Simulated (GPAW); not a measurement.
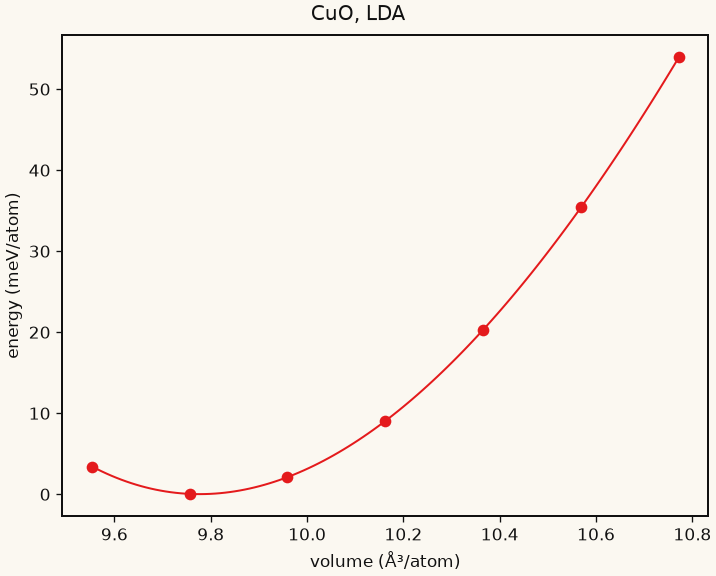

The plot gives the computed energy against volume for CuO, space group Cc (No. 9).

The given structure:
```
Cu O
1.0
     2.34465   -1.71340    0.00000
     2.34465    1.71340    0.00000
    -0.86055    0.00000    5.05944
Cu O
2 2
Direct
  0.49680 0.00320 0.50000
  0.00320 0.49680 0.00000
  0.40560 0.57140 0.75370
  0.57140 0.40560 0.25370
```

Computed with GPAW 26.7.0: PAW DFT in plane waves, on a grid or in atomic orbitals, no spin polarisation; energies at scaled volumes of the given cell, shape and fractions fixed, counted from the fit's minimum, third-order Birch-Murnaghan fit. Level: LDA.

k mesh 6×6×4; occupations Fermi–Dirac; smearing width 0.05 eV; potentials GPAW PAW data sets (gpaw data 1.2.1); wave cutoff 800 eV; program settings basis pw.

From this curve and the settings, what does the calculation give for the pressure at the same points?

The pressure falls from 4.21 GPa at volume 9.55 Å³/atom to −16.58 GPa at 10.77 Å³/atom, and changes sign near 9.74 Å³/atom.

```
volume (Å³/atom)  pressure (GPa)
            9.55            4.21
            9.76           -0.36
            9.96           -4.43
           10.16           -8.03
           10.37          -11.23
           10.57          -14.06
           10.77          -16.58
```

Keep in mind: the atomic fractions, and in a volume scan the shape, are frozen while scaling, which makes layered, chain and framework solids too stiff.

Time and hardware: the LDA equation of state behind this (4 atoms in its input) took 2.7 min of wall time on 4 MPI ranks of Arm Neoverse V2. The host was shared with other jobs.
